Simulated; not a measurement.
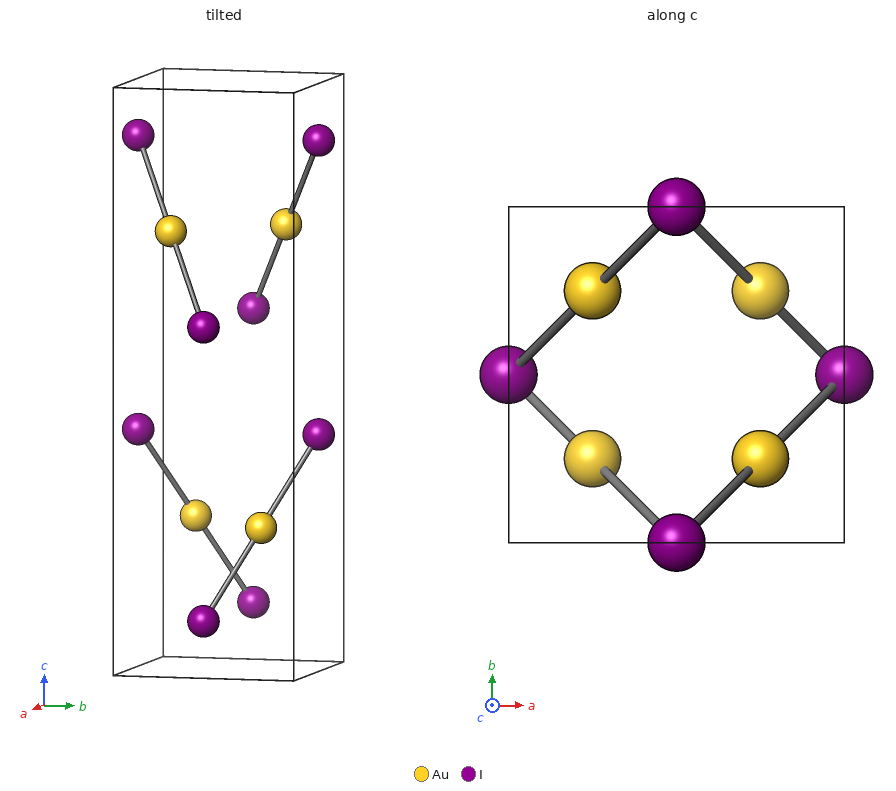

An orthographic ball-and-stick view of the structure, slightly off an axis and along the c axis. The wireframe shows the conventional unit cell. Cell: a = 4.39 Å, b = 4.39 Å, c = 13.87 Å, α = 90.00°, β = 90.00°, γ = 90.00°.

The structure is a structure as deposited in the Crystallography Open Database, scaled to 103.1 % of the listed volume; no relaxation was done. It was the input of a calculation with the program.

> Notes on the structure:

It has the composition AuI. The structure has P4_2/ncm (No. 138) symmetry and a primitive tetragonal lattice. Content of the cell: 4 Au, 4 I (Z = 4). The coordination shell of Au holds two I in a linear arrangement at about 2.6 Å. Each I atom has two Au in a bent arrangement at about 2.6 Å around it. The bonds build AuI chains.

The numbers come from DFT, PAW plane waves, r2SCAN, using plane-wave cutoff 500 eV, the zone sampled with 6×6×2 points, Fermi-Dirac smearing of 0.036 eV, no spin polarisation.

> Is the electronic structure metallic or gapped?

A semiconductor at this level, with a gap of 1.92 eV on the k-mesh.

> Predict the Bader charges.

Au +0.05 e; I -0.05 e.

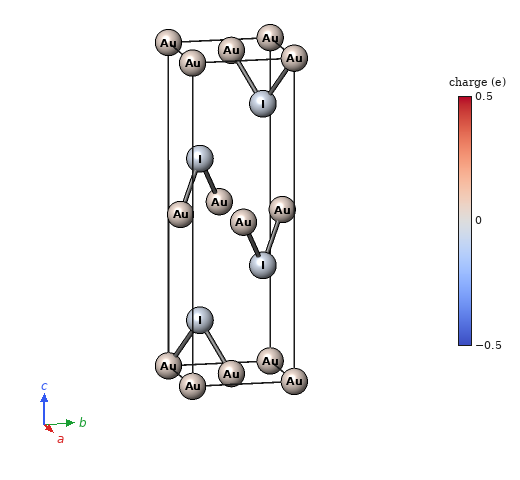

The atoms coloured by those charges. The run's cell of 8 atoms is drawn, so axes and origin can differ from the first picture.

> Can this geometry be taken as optimised?

No. The largest force is 0.19 eV/Å, on I. The pressure is -0.1 GPa, close to zero.

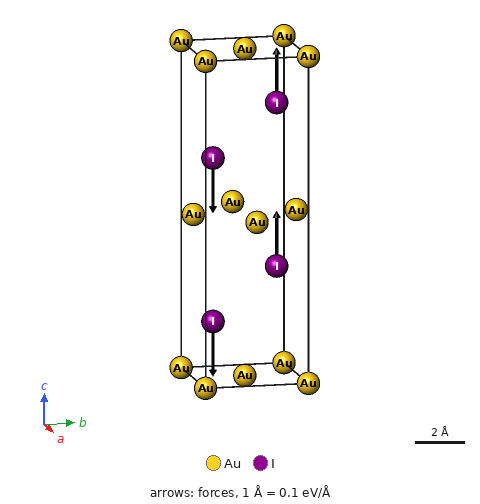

The forces as arrows. The run's cell of 8 atoms is drawn, so axes and origin can differ from the first picture.

Cost: the run behind this (8 atoms in its input) took 1.9 min on one thread (processor not recorded). The program was a development build.
